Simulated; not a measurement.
The calculation's input:

```
crystal:
  lattice:
    - [1.91645, 1.1064629234, 6.4854579045]
    - [-1.91645, 1.1064629234, 6.4854579045]
    - [0.0, -2.2129258468, 6.4854579045]
  atoms:
    - { symbol: Al, position: [0.9997302793, 0.9997302793, 0.9997302793] }
    - { symbol: Ga, position: [0.5001818167, 0.5001818167, 0.5001818167] }
    - { symbol: As, position: [0.125065626, 0.125065626, 0.125065626] }
    - { symbol: As, position: [0.625023278, 0.625023278, 0.625023278] }
basis:
  ecutwfc: 420
kpoints:
  mp_grid: { grid: [9, 9, 9] }
hamiltonian:
  xc: lda
scf:
  occupations: { method: gaussian, width: 0.05 }
output:
  forces: true
  stress: true
  eigenvalues: true
  write_density: true
  write_potential: true
  elf: true
  volumetric_format: npy
```

Run with:

```sh
dft run input.yaml --threads 1 --pin off --max-ram 2048MiB --backend cpu --events-out ev --progress --plain --runs-dir out
```

Below, planes, directions and counts refer to the conventional cell (a = 3.83 Å, b = 3.83 Å, c = 19.46 Å, α = 90.00°, β = 90.00°, γ = 120.00°).

Space group R3m; a structure from a database of computed crystals, not necessarily the ambient phase; not relaxed (largest force 0.4 eV/Å); computed pressure about 6 GPa in this cell.

The calculation used an electronic-structure code, DFT LDA, scalar-relativistic, plane waves, PAW.

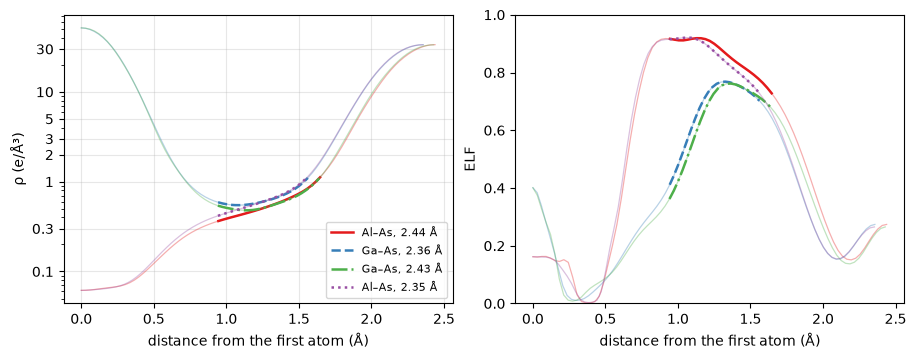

AlGaAs₂. Valence pseudo-density and electron localisation function along straight lines between neighbouring atoms. Thin, pale parts lie inside the atomic spheres.

Core electrons are frozen (PAW), and the valence fields are smoothed inside the atomic spheres.

**What kind of bonding do the profiles show?**

Al–As (2.44 Å): the density is about 0.49 e/Å³ at the midpoint; the ELF peaks at about 0.90 between the atoms; a covalent bond.
Ga–As (2.36 Å): ρ is about 0.57 e/Å³ halfway; the ELF peaks at about 0.75 between the atoms (a shared electron pair).
Ga–As (2.43 Å): the density is about 0.49 e/Å³ at the midpoint; the ELF peaks at about 0.75 between the atoms: a covalent bond.
Al–As (2.35 Å): the density is about 0.55 e/Å³ at the midpoint; the ELF peaks at about 0.90 between the atoms; a shared electron pair.

Run time: the LDA single point behind this (4 atoms in its input) took 12 s (wall time) on one thread of Intel Xeon 6975P-C (Granite Rapids), with a peak memory of 0.46 GiB. The host was shared, and the program was a development build.
